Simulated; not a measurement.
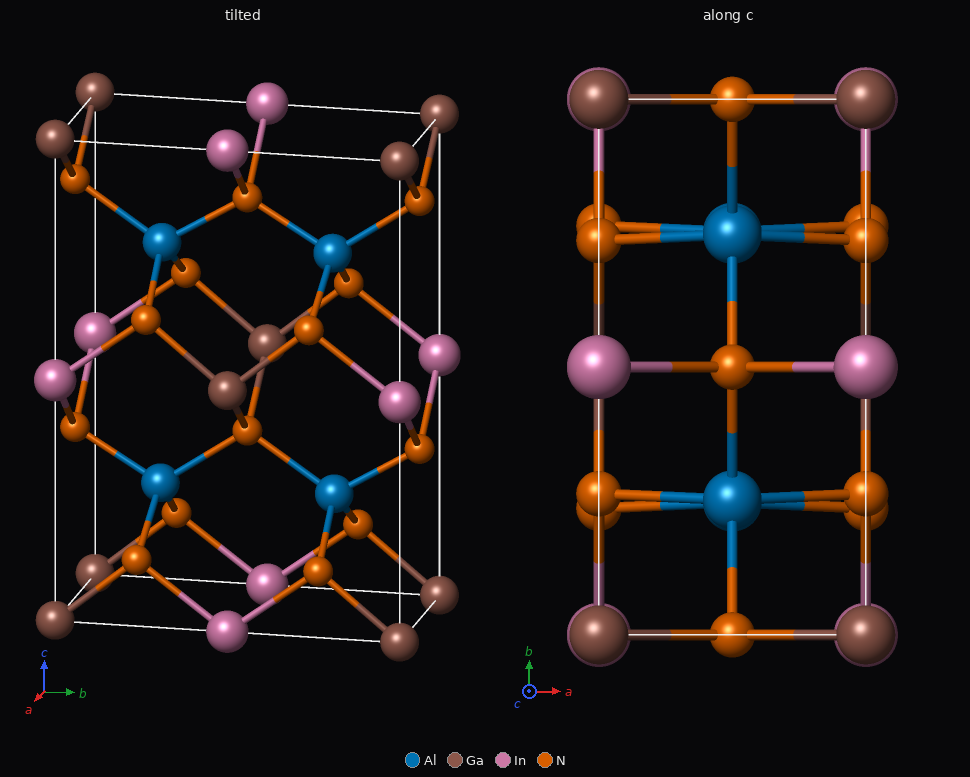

The figure gives a ball-and-stick picture of the atoms, viewed slightly off an axis and along the c axis. One conventional unit cell is outlined, and atoms on its boundary appear in each equivalent place.

### What ratio of elements does the structure have?

Al₂InGaN₄. The cell holds 4 Al, 2 In, 2 Ga, 8 N, counting shared atoms by their share.

### Determine the space group.

Amm2 (No. 38).

### What is the coordination of Al?

Four N in a distorted tetrahedral arrangement.

### How do the bonded atoms link up through the crystal?

The bonds build a three-dimensional framework.

The cell started as a structure listed in the Materials Project, with elements exchanged, so it need not be a known form of the compound. A relaxation with DFT r2SCAN, scalar-relativistic, plane waves, PAW gave the geometry drawn.

Time and hardware: the r2SCAN cell relaxation behind this (16 atoms in its input) took 5 min of wall time on 2 threads of Intel Xeon 6975P-C (Granite Rapids), with a peak memory of 1.2 GiB. The host was shared, so the time is rough. The program was a development build.
